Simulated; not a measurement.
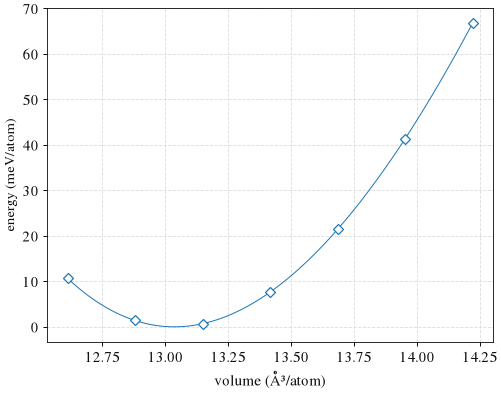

The picture above shows the energy against volume for Si₂Mo, space group I4/mmm (No. 139).

The given structure:
```
CELL_PARAMETERS angstrom
-1.60000 1.60000 3.93050
1.60000 -1.60000 3.93050
1.60000 1.60000 -3.93050
ATOMIC_POSITIONS crystal
Mo 0.00000 0.00000 0.00000
Si 0.66700 0.66700 0.00000
Si 0.33300 0.33300 0.00000
```

Calculation: plane-wave DFT, no spin polarisation; energies at scaled volumes of the given cell, shape and fractions fixed, counted from the fit's minimum, third-order Birch-Murnaghan fit. Level: PBEsol with D4.

k mesh 12×12×12; occupations Fermi–Dirac; smearing width 0.05 eV; potentials built-in PAW; wave cutoff 420 eV; density cutoff 1680 eV.

From this curve and the settings, what does the calculation give for the pressure at the same points?

The pressure falls from 8.28 GPa at volume 12.61 Å³/atom to −16.68 GPa at 14.22 Å³/atom, and changes sign near 13.04 Å³/atom.

```json
{"volume (Å³/atom)": "12.61", "pressure (GPa)": "8.28"}
{"volume (Å³/atom)": "12.88", "pressure (GPa)": "2.89"}
{"volume (Å³/atom)": "13.15", "pressure (GPa)": "-1.94"}
{"volume (Å³/atom)": "13.42", "pressure (GPa)": "-6.27"}
{"volume (Å³/atom)": "13.68", "pressure (GPa)": "-10.14"}
{"volume (Å³/atom)": "13.95", "pressure (GPa)": "-13.60"}
{"volume (Å³/atom)": "14.22", "pressure (GPa)": "-16.68"}
```

Caveats: the atomic fractions, and in a volume scan the shape, are frozen while scaling, which makes layered, chain and framework solids too stiff.

Timing: the PBEsol+D4 equation of state behind this (3 atoms in its input) took 11 s of wall time on 2 threads of Intel Xeon 6975P-C (Granite Rapids). The host was shared with other jobs. The program was a development build.
